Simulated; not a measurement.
Consider LaSi$_{2}$Ir$_{2}$.

```
La Si Ir
1.0
     4.14940    0.00000    0.00000
     0.00000    4.14940    0.00000
     0.00000    0.00000    9.85939
La Si Ir
2 4 4
Direct
  0.00000 0.50000 0.25575
  0.50000 0.00000 0.74425
  0.50000 0.00000 0.12797
  0.00000 0.50000 0.87203
  0.50000 0.50000 0.50000
  0.00000 0.00000 0.50000
  0.50000 0.00000 0.37354
  0.00000 0.50000 0.62646
  0.50000 0.50000 0.00000
  0.00000 0.00000 0.00000
```

Space group P4/nmm; a structure from a database of computed crystals, not necessarily the ambient phase; computed without spin polarisation.

Theory: DFT LDA, scalar-relativistic, plane waves, PAW.

> Predict the valence pseudo-density and electron localisation function between the atoms.

Si–Ir (2.42 Å): ρ at the midpoint is about 0.61 e/Å³; the ELF peaks at about 0.80 in the valence shell of Si, 0.8 Å from its nucleus, and is about 0.45 at the midpoint.
La–Ir (3.16 Å): ρ at the midpoint is about 0.23 e/Å³; the ELF is about 0.25 at the midpoint: no localised pair shows between them.
La–Si (3.19 Å): ρ is about 0.16 e/Å³ halfway; the ELF peaks at about 0.60 in the valence shell of Si, 1.0 Å from its nucleus, and drops to about 0.10 between the two atoms; no shared electron pair shows on this line.

> Metal or insulator at this level of theory?

It has no gap at the Fermi level at this level of theory.

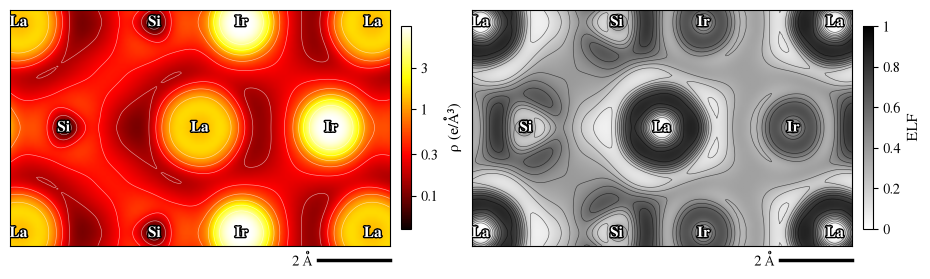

Computed valence pseudo-density and electron localisation function on the (11̄0) plane of the conventional cell, in this order. 

Run time: the LDA cell relaxation behind this (10 atoms in its input) took 3.9 min of wall time on 4 threads of Arm Neoverse V1, with a peak memory of 2.8 GiB. The command was `dft run input.yaml --threads 4 --pin off --max-ram 8192MiB --backend cpu --events-out ev --progress --plain --runs-dir out`. The host was shared, and the program was a development build.
